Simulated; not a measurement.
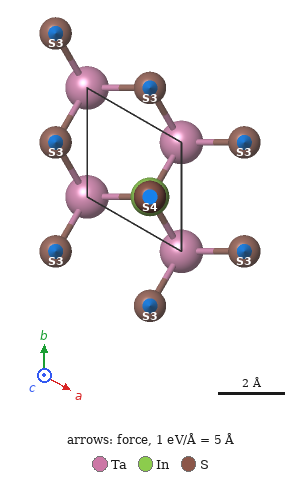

Starting geometry of a crystal of TaInS₂ (set up in P-6m2) with the computed forces as blue arrows. A ball-and-stick model of the cell of the calculation, seen along the c axis.

Theory: DFT PBE+D3(BJ), scalar-relativistic, plane waves, PAW.

Input file:
```yaml
crystal:
  lattice:
    - [3.31575084, 0.0, 0.0]
    - [-1.65787542, 2.87152433, 0.0]
    - [0.0, 0.0, 8.83040619]
  atoms:
    - { symbol: Ta, position: [0.0, 0.0, 0.5] }
    - { symbol: In, position: [0.66666669, 0.33333334, 0.0] }
    - { symbol: S, position: [0.66666669, 0.33333334, 0.67589176] }
    - { symbol: S, position: [0.66666669, 0.33333334, 0.32410827] }
basis:
  ecutwfc: 420
kpoints:
  mp_grid: { grid: [18, 18, 6] }
hamiltonian:
  xc: pbe
  dispersion: d3bj
scf:
  occupations: { method: gaussian, width: 0.1 }
output:
  forces: true
  stress: true
  eigenvalues: true
relax:
  adjacent_minimum: "off"
  f_tol: 0.01
  max_steps: 80
  cell: { stress_tol: 0.05 }
```

Command:
```bash
dft run input.yaml --threads 1 --pin off --max-ram 2048MiB --backend cpu --events-out ev --progress --plain --runs-dir out
```

What follows when this structure is relaxed?

It isn't relaxed: the largest force vector, on S atoms, is 0.12 eV/Å. The atoms end up moving mostly along the starting forces (cosine between the two patterns 1.00). The largest moves relative to the cell, 0.031 Å, are those of S3 and S4. S4 goes along −c. Ta and In stay in place. The volume changes by −3.1 %, with a = b 3.316 → 3.277 Å (−1.2 %), c 8.830 → 8.758 Å (−0.8 %). Some distances before and after: In2–S3 2.862 → 2.807 Å, Ta1–Ta1 3.316 → 3.277 Å, Ta1–S3 2.465 → 2.460 Å. The space group stays P-6m2 (No. 187). After 3 accepted moves (4 points after the start) the energy has fallen by 4.3 meV per atom. Largest force component: 0.12 eV/Å at the start, 0.0028 eV/Å at the end. Pressure: −1.46 GPa at the start and −0.04 GPa at the end. The SCF was repeated once at an unchanged geometry on a basis and grid sized afresh for the cell, which shifted the energy by 0.1 meV per atom at most. The run took 2.3 min on 1 thread of Arm Neoverse V1, with other jobs on the host, peak memory 0.52 GiB.
